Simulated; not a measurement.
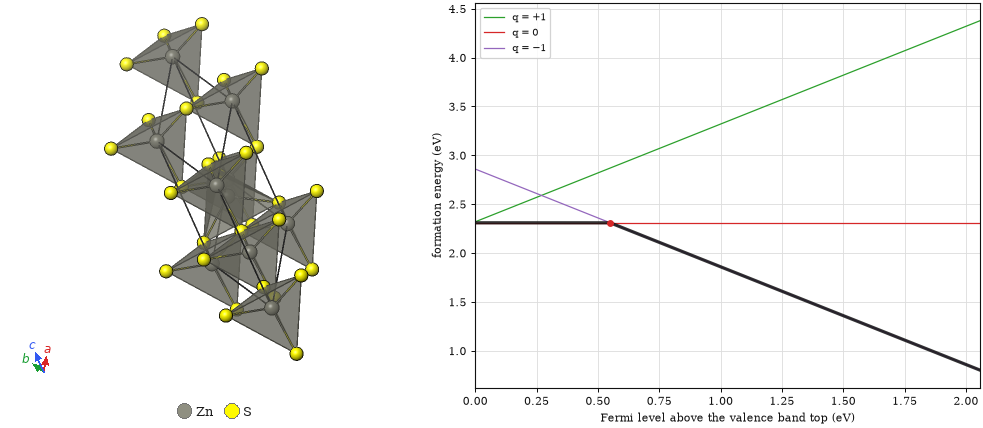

Plotted: formation energy of each charge state against the Fermi level for substitution (removed S, added P) in ZnS. The thick line follows the lowest charge state; the axis spans the host's computed gap. The cell is drawn beside the plot.

Starting cell:
```
CELL_PARAMETERS angstrom
1.92310 1.11030 9.44930
-1.92310 1.11030 9.44930
0.00000 -2.22060 9.44930
ATOMIC_POSITIONS crystal
Zn 0.00000 0.00000 0.00000
Zn 0.22230 0.22230 0.22230
Zn 0.44450 0.44450 0.44450
S 0.08333 0.08333 0.08333
S 0.52790 0.52790 0.52790
S 0.30540 0.30540 0.30540
```

How it was computed, with an electronic-structure code: charge states of a point defect in a periodic supercell, each relaxed, energies over the elements' standard states with the Fermi level at the host's valence band top, point-charge and potential alignment terms added, no band filling term, levels over that top; plane waves with PAW datasets; energies extrapolated to zero smearing. Level: PBE, allowed.

host atoms in supercell 30; wave cutoff 420 eV; k mesh 2×2×2; occupations Gaussian; smearing width 0.01 eV; k shift (0, 0, 0) (mesh steps); start displacement 0.05 Å; defect kind substitution; removed element S; added element P; defect place (0.0833, 0.0833, 0.0833) (fraction of the host cell vector); host gap 2.057 eV; static dielectric xx yy zz (9.14, 9.14, 9.55).

Where do the charge transition levels lie?

Answer. The stable charge changes at 0.55 eV (0/−1) above the valence band top.

Which charge is stable in p-type, intrinsic and n-type conditions?

Answer. Of the charges run, the lowest is 0 at the valence band top, −1 at mid-gap and −1 at the conduction band bottom, 2.06 eV higher.

What is the formation energy at mid-gap?

Answer. With the Fermi level at mid-gap the formation energy is 1.8 eV against the elements' standard states.

Note: bands overlap; charged cell in a neutralising background; coarse k mesh; narrow smearing for a metal; random start near the defect, other minima possible; small supercell; starting moments lost.

Wall times with 30 atoms in the input: PBE single point, 16 s on 4 threads of Arm Neoverse V2; PBE relaxation (3 runs), 77 s to 7.4 min each on 4 threads of Arm Neoverse V1. Launch command: `dft run input.yaml --threads 4 --pin off --max-ram 10240MiB --backend cpu --events-out ev --progress --plain --runs-dir out`. The times give a sense of scale, and aren't a controlled comparison. The machines were shared, so the times are rough. The program was a development build.
